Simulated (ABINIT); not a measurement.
System: BN, space group F-43m (No. 216).

Structure:
```
CELL_PARAMETERS angstrom
0.00000 1.81300 1.81300
1.81300 0.00000 1.81300
1.81300 1.81300 0.00000
ATOMIC_POSITIONS crystal
N 0.25000 0.25000 0.25000
B 0.00000 0.00000 0.00000
```

Computed with ABINIT 10.8.3: plane-wave DFT, no spin polarisation; energies at scaled volumes of the given cell, shape and fractions fixed, counted from the fit's minimum, third-order Birch-Murnaghan fit. Level: BP86 with D3.

k mesh 13×13×13; occupations Fermi–Dirac; smearing width 0.05 eV; potentials JTH PAW PBE v2.0; wave cutoff 680.3 eV; program settings ecut fine grid 1278.94 eV.

What does the calculation give for the energy against volume? The volume takes the values 5.6017, 5.7209, 5.8401, 5.9593, 6.0785, 6.1977, 6.3168 Å³/atom.

A third-order Birch–Murnaghan fit gives V0 = 5.91 Å³/atom, B0 = 376 GPa and B′ = 3.7. The energy is 20.87 meV/atom at volume 5.6017 Å³/atom and 29.25 meV/atom at 6.3168 Å³/atom; the lowest computed point is at volume 5.9593 Å³/atom (0.42 meV/atom), and no other minimum shows.

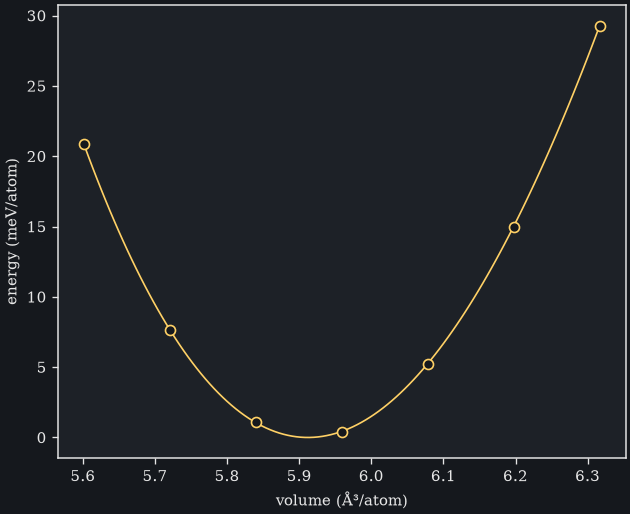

Keep in mind: pressures at fixed basis lie under the slope of the energies; the cutoff is too low for a sound stress, which is left out.

Cost: the BP86+D3 equation of state behind this (2 atoms in its input) took 60 s (wall time) on one thread of Arm Neoverse V2. Command: `abinit run.abi > log 2>&1`. The host was shared with other jobs.
